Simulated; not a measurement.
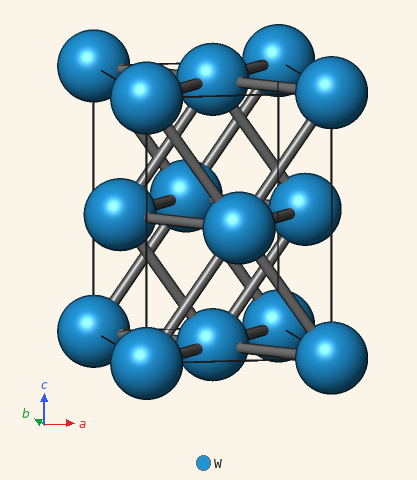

Drawn in the ball-and-stick manner and seen slightly off an axis. Atoms at the boundary of the conventional unit cell (the box) are drawn once for each face, edge or corner they touch.

Cell dimensions are a = 3.319 Å, b = 4.349 Å, c = 4.693 Å, α = 90.00°, β = 90.00°, γ = 90.00°.

Contacts drawn as bonds: W–W up to 3.06 Å (cut-off distances).

Question: How many atoms does the cell contain?

Answer: 4 (tungsten), counting shared atoms by their share.

Question: What lattice type does the structure have?

Answer: Face-centred orthorhombic.

Question: What is the Hermann-Mauguin symbol of the space group?

Answer: Fmmm (No. 69), with W on 4a.

Question: What kind of network do the bonds form?

Answer: The bonds build a three-dimensional framework.

The cell started as a structure based on an entry of the Crystallography Open Database. It was relaxed with the program, DFT PBE, scalar-relativistic, plane waves, PAW under a constraint or pressure on the cell, so some stress remains.

At this level of theory the run's own cell isn't at rest (stretched, at -12 GPa), so its distances can differ from those at equilibrium, the more so the softer the solid.

Cost: the PBE cell relaxation behind this took 32 s on one thread of Intel Xeon Platinum 8488C (Sapphire Rapids), with a peak memory of 0.48 GiB. Command: `dft run input.yaml --threads 1 --pin off --max-ram 2560MiB --backend cpu --events-out ev --progress --plain --runs-dir out`. The host was shared, and the program was a development build.
